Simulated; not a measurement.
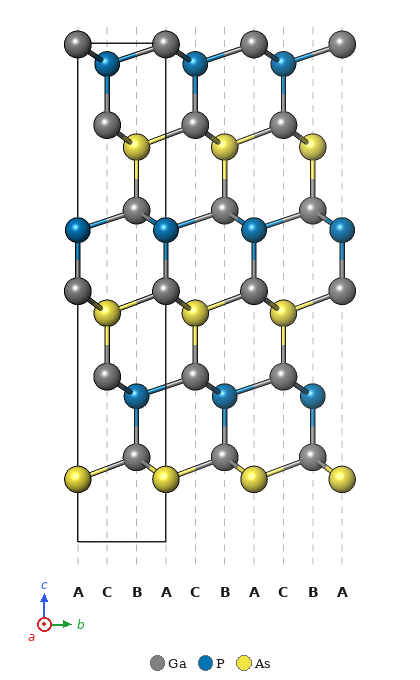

Projection along an edge of the hexagonal mesh, stacking direction c upwards. The dashed lines mark the three columns A (0, 0), B (1/3, 2/3) and C (2/3, 1/3). The sequence starts with the first layer at or above the cell's origin.

Ga2AsP. Coordinates: the input geometry of an electronic-structure calculation (not necessarily at equilibrium).

**Give the sequence of layers in one repeat, with element and column.**

As(A) – Ga(B) – P(B) – Ga(C) – As(C) – Ga(A) – P(A) – Ga(B) – As(B) – Ga(C) – P(C) – Ga(A) (twelve layers in 19.25 Å).

**How are the As and P layers alone stacked?**

As and P layers alone: ABCABC, the cubic close-packed type.

**Which positions between or in the As and P layers do the other atoms fill?**

Ga: six tetrahedral sites in each hexagonal cell.

Heights of the layers:

| layer | atoms (column) | height (Å) | to next (Å) |
| --- | --- | --- | --- |
| 1 | As(A) | 2.41 | 0.85 |
| 2 | Ga(B) | 3.26 | 2.36 |
| 3 | P(B) | 5.62 | 0.75 |
| 4 | Ga(C) | 6.37 | 2.45 |
| 5 | As(C) | 8.82 | 0.85 |
| 6 | Ga(A) | 9.67 | 2.36 |
| 7 | P(A) | 12.03 | 0.75 |
| 8 | Ga(B) | 12.79 | 2.45 |
| 9 | As(B) | 15.24 | 0.85 |
| 10 | Ga(C) | 16.09 | 2.36 |
| 11 | P(C) | 18.45 | 0.75 |
| 12 | Ga(A) | 19.20 | 2.45 |

The PBE single point behind this (16 atoms in its input) needed 21 s on 4 threads (processor not recorded). Launch command: `dft run input.yaml --threads 4 --pin off --max-ram 5120MiB --backend cpu --events-out ev --progress --plain --runs-dir out`. The program was a development build.
